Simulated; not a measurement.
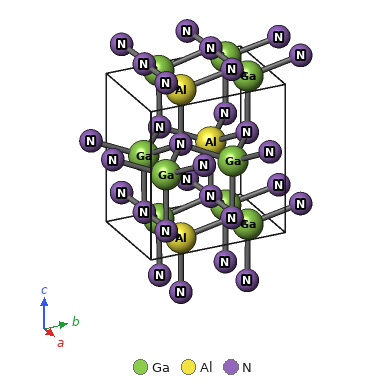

Shown here is a ball-and-stick view of the crystal, taken slightly off an axis. Thin lines show the conventional unit cell, with boundary atoms drawn in all their periodic places. Some neighbours outside the box are added.

Size of the cell: a = 6.39 Å, b = 6.39 Å, c = 5.20 Å, α = 90.00°, β = 90.00°, γ = 120.00°.

The composition is AlGa3N4.

> Determine the space group.

P6_3mc (No. 186), with Ga on 6c, Al on 2b, N on 6c and N on 2b.

> What is N bonded to?

Three Ga and one Al in a tetrahedral arrangement (about 2.0 Å to Ga, 1.9 Å to Al).

> Is the bonded network molecular, chain-like, layered or three-dimensional?

The bonds build a three-dimensional framework.

The model was built from a structure listed in the Materials Project, with elements exchanged, so it need not be a known form of the compound. It is drawn as it came out of a relaxation with DFT PBE, scalar-relativistic, plane waves, PAW.

Timing: the PBE cell relaxation behind this (16 atoms in its input) took 2.2 min on 2 threads of Arm Neoverse V1, with a peak memory of 0.57 GiB. The host was shared, so the time is rough. The program was a development build.
